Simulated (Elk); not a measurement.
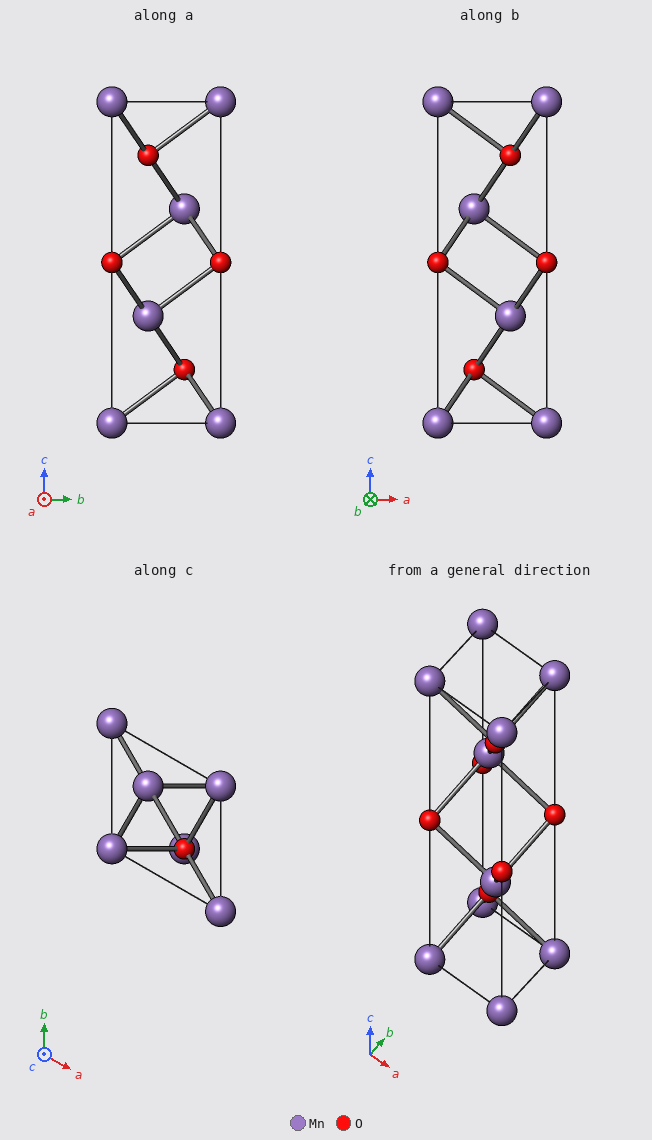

Structure drawing (ball-and-stick), viewed along the a axis, along the b axis, along the c axis and from a general direction. Thin lines show the conventional unit cell, with boundary atoms drawn in all their periodic places.

Treated as bonds: Mn–O up to 2.67 Å (cut-off distances).

What ratio of elements does the structure have?

Answer. MnO. The cell holds 3 Mn, 3 O, counting shared atoms by their share.

What is the Hermann-Mauguin symbol of the space group?

Answer. R-3m (No. 166), with Mn on 3a and O on 3b.

Does the bonding give isolated units, chains, sheets or a framework?

Answer. The bonds build a three-dimensional framework.

Starting structure: a structure as deposited in the Crystallography Open Database. The cell was then strained or its atoms displaced on purpose. It was run through Elk as a DFT input.

Run time: the Elk run behind this (2 atoms in its input) took 4 min (wall time) on one thread of Intel Xeon Platinum 8488C (Sapphire Rapids). Launch command: `OMP_NUM_THREADS=1 elk`. The host was shared with other jobs, which can slow a run.
